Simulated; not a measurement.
# TiO: what the fields show

```
Ti O
1.0
     4.08667    0.00000    0.00000
     0.00000    4.08667    0.00000
     0.00000    0.00000    4.08667
Ti O
3 3
Direct
  0.50000 0.50000 0.00000
  0.00000 0.50000 0.50000
  0.50000 0.00000 0.50000
  0.00000 0.50000 0.00000
  0.50000 0.00000 0.00000
  0.00000 0.00000 0.50000
```

Space group Pm-3m (the run itself found P4/mmm); a cell that goes back to a database of computed crystals (as listed there, or changed since), not necessarily the ambient phase; computed pressure about −8 GPa in this cell; the program warned that a starting moment wasn't kept; spin-polarised, but the moments vanished.

These are results of DFT PBEsol, scalar-relativistic, plane waves, PAW, not measurements.

In a PAW calculation such maps are meaningful between the atoms, not at the nuclei.

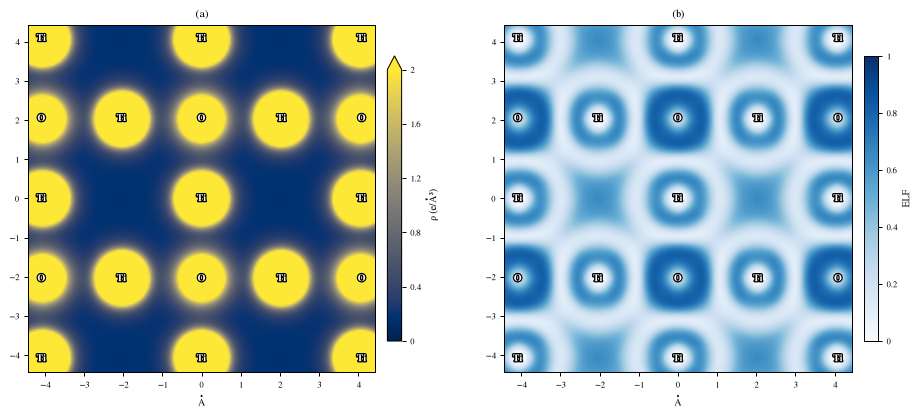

Figure 1. (a) valence pseudo-density; (b) electron localisation function on the (001) plane of the conventional cell.

Question: Describe what can be read from this map.

Answer:
- The section cuts through Ti and O sites.
- Ti–O (2.04 Å): ρ at the midpoint is about 0.54 e/Å³; the ELF peaks at about 0.80 in the valence shell of O, 0.6 Å from its nucleus, and is about 0.15 at the midpoint: no shared electron pair shows on this line.
- Ti–Ti (2.89 Å): the density is about 0.21 e/Å³ at the midpoint; the ELF is about 0.20 at the midpoint; no localised pair shows between them.
- Between the atoms the lowest density in this plane is 0.17 e/Å³.
- The features right at Ti lie inside the PAW spheres, where the map follows smoothed inner orbitals and isn't to be read closely.

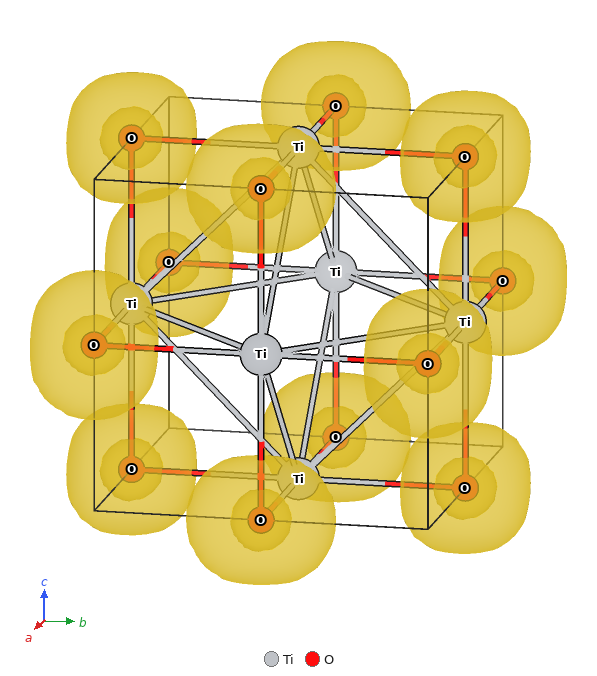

Figure 2. Isosurface of the ELF at 0.7 (yellow), seen slightly off an axis. Only the valence region is drawn (cores and ρ < 0.01 e/Å³ removed). Sticks mark near contacts.

Question: Identify the bonds, lone pairs and shells in this picture.

Answer: The surface consists of three regions wrapped around O (the valence shell of each), counted in one cell of 6 atoms. Regions shared between cells count once.

Question: Metal or insulator at this level of theory?

Answer: It has no gap at the Fermi level in this calculation; for some compounds with open d or f shells that is a failure of the functional, or of the magnetic order tried, and not a property.

Time and hardware: a run of the PBEsol single point behind this (6 atoms in its input) took 3.6 min of wall time on one thread of Intel Xeon at 2.5 GHz (Skylake/Cascade Lake), with a peak memory of 0.66 GiB. The command was `dft run input.yaml --threads 1 --pin off --max-ram 2560MiB --backend cpu --events-out ev --progress --plain --runs-dir out`. The host was shared, and the program was a development build.
